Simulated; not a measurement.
System: rocksalt MgSe, space group Fm-3m, 2 atoms in the primitive cell, relaxed with r2SCAN.

```xyz
2
Lattice="0.0000 2.7363 2.7363 2.7363 0.0000 2.7363 2.7363 2.7363 0.0000" Properties=species:S:1:pos:R:3 pbc="T T T"
Mg    0.0000    0.0000    0.0000
Se    2.7363    2.7363    2.7363
```

Level of theory: PBE, built-in PAW set, no spin polarisation, no spin-orbit coupling, 8×8×8 k mesh, 420 eV cutoff.

What does the calculation give for the electronic structure? The path is Γ–X–U|K–Γ–L–W–X.

The bands leave a gap. The gap along this path is 1.81 eV and indirect, from the valence-band top at Γ to the conduction-band bottom at X; the smallest direct gap is 2.53 eV, at Γ. Three bands meet at the valence-band top at Γ: it is triply degenerate (spin aside). The top valence band spans 2.5 eV and the lowest conduction band 3.5 eV. The direct gaps are 7.02 eV at W, 2.53 eV at Γ and 4.39 eV at L.

Spin-orbit coupling is left out, which matters for Se. LDA, GGA and most meta-GGA functionals understate gaps.

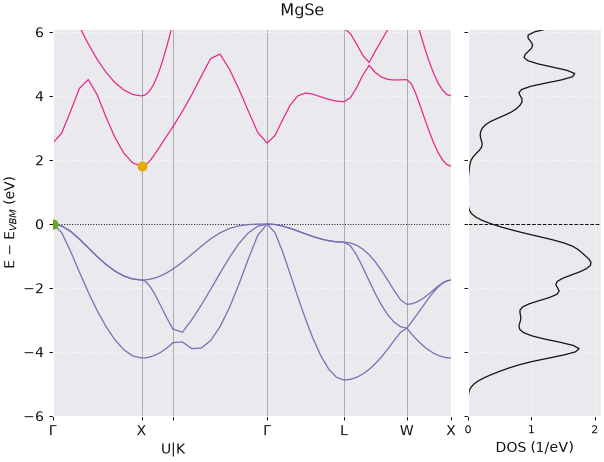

Band structure and density of states. Energies are counted from the top of the valence band. The DOS curve is built from the levels of the k mesh with Gaussians 0.55 eV wide, which also blur the band edges; ripples of that width can come from the mesh.

Cost: the PBE band structure behind this (2 atoms in its input) took 1.1 s of wall time on 2 threads of AMD EPYC 7R13 (Zen 3), with a peak memory of 0.44 GiB. Launch command: `dft run input.yaml --threads 2 --pin off --max-ram 29491MiB --backend cpu --events-out ev --progress --plain --runs-dir out`. The host was shared with other jobs. The program was a development build.
